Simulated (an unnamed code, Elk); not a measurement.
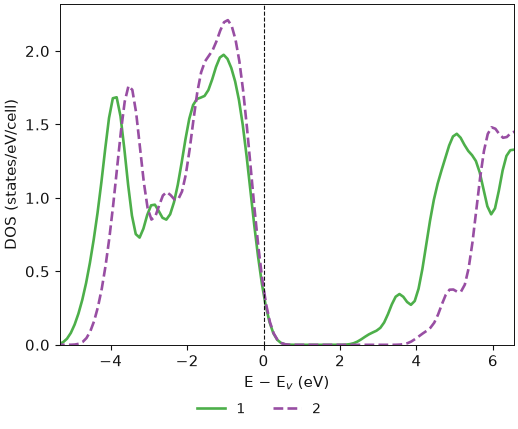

Total densities of states of rocksalt MgS, space group Fm-3m, 2 atoms in the primitive cell (cubic a = 5.203 Å), by two methods on the same cell. The DOS curves are built from the levels of the k mesh with Gaussians 0.55 eV wide, which also blur the band edges; ripples of that width can come from the mesh. Each is counted from its own valence-band top.

Which curve is which? The methods: TB-mBJ (Elk), LDA (unnamed code).

1 is LDA (unnamed code); 2 is TB-mBJ (Elk). LDA (unnamed code) gives a gap of 2.56 eV and TB-mBJ (Elk) gives a gap of 4.01 eV.

Settings. LDA (unnamed code): unnamed-code PAW, no spin polarisation, no spin-orbit coupling, 9×9×9 k mesh, 420 eV cutoff, Fermi-Dirac smearing of 0.05 eV (unnamed code). TB-mBJ (Elk): all-electron APW+lo, no spin polarisation, no spin-orbit coupling, 9×9×9 k mesh, Fermi-Dirac smearing of 0.05 eV (Elk).

Gaps are the smallest over all k points computed. The two runs differ in program as well. LDA (unnamed code): the k mesh misses the band edges, so the gap on the mesh is wider than the one along the path. LDA (unnamed code): the PAW data sets were made with another functional. LDA, GGA and most meta-GGA functionals understate gaps. TB-mBJ (Elk): this is a model potential without an energy functional, so only levels have meaning. TB-mBJ (Elk): the mesh misses the band edges, which the band path finds closer together.

Wall times with 2 atoms in the input: LDA band structure in the unnamed code, 0.95 s on 2 threads of Intel Xeon Platinum 8488C (Sapphire Rapids). The hosts were shared, so the times are rough. The unnamed code was a development build.
